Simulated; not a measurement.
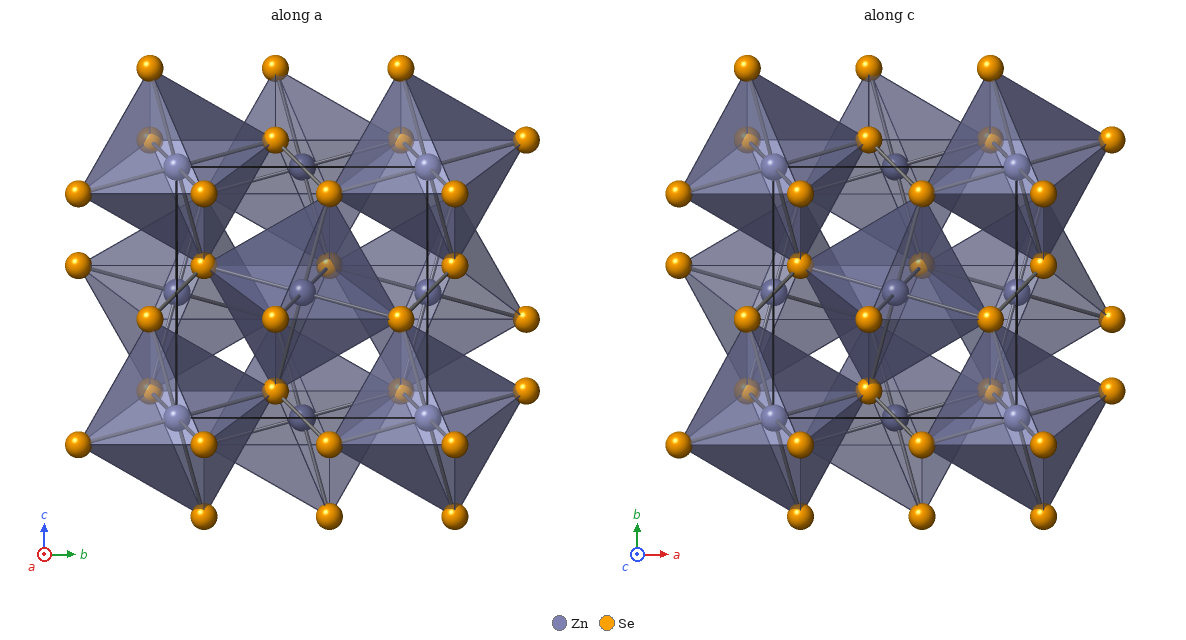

Figure: polyhedral view along the a axis and along the c axis. Atoms at the boundary of the conventional unit cell (the box) are drawn once for each face, edge or corner they touch. Some atoms of the next cells are drawn as well.

ZnSe₂, space group Pbca (No. 61), a = 6.20 Å, b = 6.40 Å, c = 6.40 Å, α = 90.00°, β = 90.00°, γ = 90.00°.

Theory: DFT r2SCAN, scalar-relativistic, plane waves, PAW. Numerical settings: a cutoff energy of 500 eV, k-points about 0.25 Å⁻¹ apart, Gaussian smearing of 0.02 eV, no spin polarisation.

> Is it conducting or gapped at this level?

A semiconductor at this level, with a gap of 1.08 eV.

> Would the cell expand or shrink if it could?

The computed pressure is -0.7 GPa (stretched: it would shrink).

The cell started as a structure listed in the Materials Project. The cell was then strained or its atoms displaced on purpose. It went into a calculation with the program.

Cost: the run behind this (12 atoms in its input, 2 SCF iterations) needed 2.6 min of wall time on 2 threads of virtual AMD Turin (Zen 5), with a peak memory of 1.7 GiB. The host was shared with other jobs. The program was a development build.
